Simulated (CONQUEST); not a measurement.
# TaRu: 7 runs along one coordinate

System: TaRu (2 atoms in the cell).
Method: Kohn-Sham DFT of a periodic cell, PBE, PseudoDojo NC PBE, no spin polarisation (CONQUEST 1.3).

The 7 runs differ only in the geometry, by an even scaling of the cell at fixed fractional positions. The structure derives from an entry of the Crystallography Open Database.

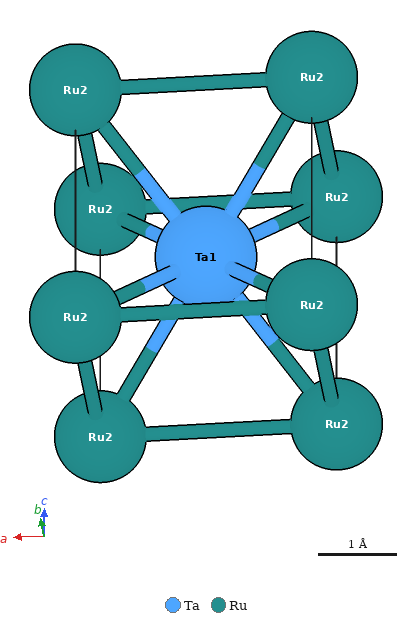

Figure 1. The structure of run 4 (ball-and-stick view of the cell of the calculation, seen at an oblique angle; atoms are numbered from 1 in the order of the input).

**Input of run 4**
```
IO.Title TaRu
IO.Coordinates coords.dat
IO.FractionalAtomicCoords T
IO.Iprint 2
IO.Iprint_init 1
General.NumberOfSpecies 2
General.PseudopotentialType hamann
AtomMove.TypeOfRun static
AtomMove.FullStress T
Grid.PointsAlongX 32
Grid.PointsAlongY 32
Grid.PointsAlongZ 32
DM.SolutionMethod diagon
Diag.MPMesh T
Diag.GammaCentred T
Diag.MPMeshX 9
Diag.MPMeshY 9
Diag.MPMeshZ 8
Diag.kT 0.00183747
minE.SCTolerance 1e-6
SC.MaxIters 100
IO.AtomChargeOutput T
%block ChemicalSpeciesLabel
1 180.950 Ta
2 101.070 Ru
%endblock
```

Command:
```bash
OMP_NUM_THREADS=1 Conquest
```

Lattice vectors (Å) and fractional positions of run 4:
```
   3.053000    0.000000    0.000000
   0.000000    3.053000    0.000000
   0.000000    0.000000    3.389000
Ta  0.500000  0.500000  0.500000
Ru  0.000000  0.000000  0.000000
```

Run 2 has the same physical settings and fractional positions; its lattice vectors (Å) are:
```
   3.011738    0.000000    0.000000
   0.000000    3.011738    0.000000
   0.000000    0.000000    3.343197
```

**Results, with one run withheld**

```tsv
run	volume per atom (Å³)	free energy per atom, from the lowest run given (meV)	pressure (GPa)
1	14.846	93.07	25.35
2	15.162	?	?
3	15.478	22.17	11.35
4	15.794	5.42	5.61
5	16.110	0.00	0.18
6	16.426	4.53	−4.58
7	16.742	18.03	−9.12
```

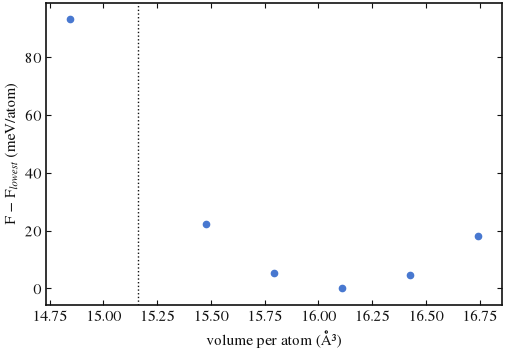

Figure 2. Free energy per atom of the runs given; the dotted line marks run 2.

Fit the runs given and predict run 2.

A cubic polynomial in V^(−2/3) (the Birch–Murnaghan form), fitted to the 6 runs given, misses them by at most 0.10 meV per atom. With x = V^(−2/3) − 0.15829 Å⁻², it reads F = 2.9949 + 3785.7 x + 1.189e+06 x² − 1.4212e+05 x³ (meV per atom). At run 2 it gives 50.86 meV per atom, and the run itself gives 50.71. The slope of the fit gives a pressure −dF/dV of 17.88 GPa there, and the run prints 17.76 GPa. The two needn't agree exactly: the fit is approximate, and the printed stress carries an error of its own. The fit has its minimum at 16.121 Å³ per atom, where V d²F/dV² gives 258 GPa. Cell shape and fractional positions are held, so this is the stiffness under even scaling; the relaxed bulk modulus wasn't computed.

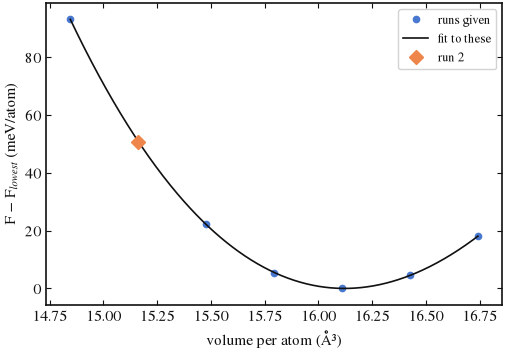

Figure 3. The fit and the withheld run.

**Some lines of the output (run 2)**
```
[...]
          DFT Total Energy                 :      -166.180654690667438 Ha
          Free Energy (E-TS)               :      -166.182482606001429 Ha
          DFT Total Energy                 :      -166.181596727976171 Ha
          Free Energy (E-TS)               :      -166.182466555242286 Ha
          DFT Total Energy                 :      -166.181653836884834 Ha
          Free Energy (E-TS)               :      -166.182463464135992 Ha
          DFT Total Energy                 :      -166.181675527960152 Ha
          Free Energy (E-TS)               :      -166.182463405394003 Ha
          DFT Total Energy                 :      -166.181675553702519 Ha
          Free Energy (E-TS)               :      -166.182462995532831 Ha
          DFT Total Energy                 :      -166.181675119287661 Ha
      | Free Energy as E-TS      =      -166.182462995532831 Ha
      |* DFT total energy        =      -166.181675119287661 Ha
    force: Average pressure:     17.75762489 GPa
```

Notes: Spin–orbit coupling is left out, which matters for Ta. With a small basis of atomic orbitals these values can differ much from converged plane-wave results.

Cost: 7 timed runs behind this (PBE equation of state) took 68 to 75 s of wall time each (median 73 s), on one thread of AMD EPYC 9R45 (Zen 5). The hosts were shared, so the times are rough.
